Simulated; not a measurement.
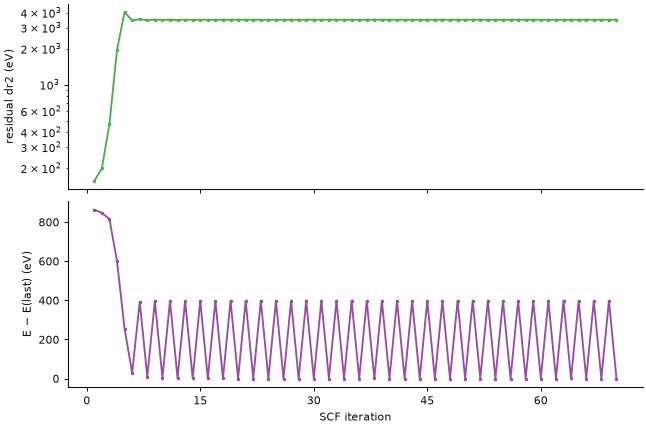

Convergence history. SCF iterations of a calculation: density residual dr2, Harris–Foulkes energy less its last value. Co3O4 (Fd-3m, 14 atoms in the cell); DFT, PBE, PAW, plane waves, scalar-relativistic; cutoff 420 eV, 3×3×3 k-mesh, Fermi–Dirac smearing of 0.1 eV, collinear spins. dr2 is the charge part; the magnetisation has a residual of its own.

It did not converge: it stopped after 70 iterations. The residual first climbs from 160. In the end the energy jumps back and forth between two values on alternate steps while the residual stays near 3 × 10³, so the iteration is locked in a two-step cycle. The residual starts near 160 and ends near 3 × 10³ eV. This run used: linear mixing, beta 0.3, no preconditioner. The same cell with default SCF settings converged in 23 iterations.

Of two timed runs behind this (inputs of 14 atoms; 1 unconverged or failed), the shorter lasted 9.2 s of wall time and the longer 78 s, on 2 threads of Arm Neoverse V1. The hosts were shared, and the program was a development build.
